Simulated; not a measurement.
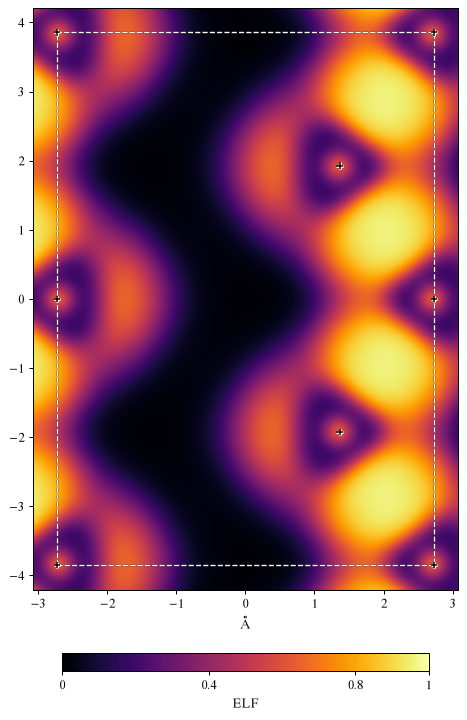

The ELF on a plane through atoms (crosses mark nuclei in the plane).

Theory: DFT, PAW plane waves, r2SCAN.

Candidates:
A. Si, a = 5.45 Å, b = 5.45 Å, c = 5.45 Å, α = 90.00°, β = 90.00°, γ = 90.00°. Space group Fd-3m; built by placing these elements on a known structure type.
B. CuF2, a = 4.82 Å, b = 4.82 Å, c = 3.17 Å, α = 90.00°, β = 90.00°, γ = 90.00°. Space group P4₂/mnm; built by placing these elements on a known structure type; not relaxed (largest force 0.6 eV/Å); computed pressure about −9 GPa in this cell; not the lowest SCF solution found, which lies 28 meV/atom lower; site moments Cu: +0.7 μB and −0.7 μB in one cell of 6 atoms (antiferromagnetic in this solution, which needn't be the ground state, with nearest magnetic neighbours parallel and the sign changing further off); spin-polarised.
C. BaTiO3, a = 8.08 Å, b = 4.08 Å, c = 4.08 Å, α = 89.80°, β = 90.00°, γ = 90.00°. Space group Amm2; not relaxed (largest force 0.5 eV/Å); computed pressure about −8 GPa in this cell; the program warned that no starting moments were given; spin-polarised, but the moments vanished.

### Which candidate gave the map?

Candidate A: Si on the (110) plane of the conventional cell, which holds Si. Si–Si (2.36 Å): the ELF peaks at about 0.95 between the atoms (a shared electron pair).

Timing: 3 timed runs behind this (inputs of 2 to 10 atoms) needed 21 to 72 s of wall time each, on 1 to 2 threads (processor not recorded). The program was a development build.
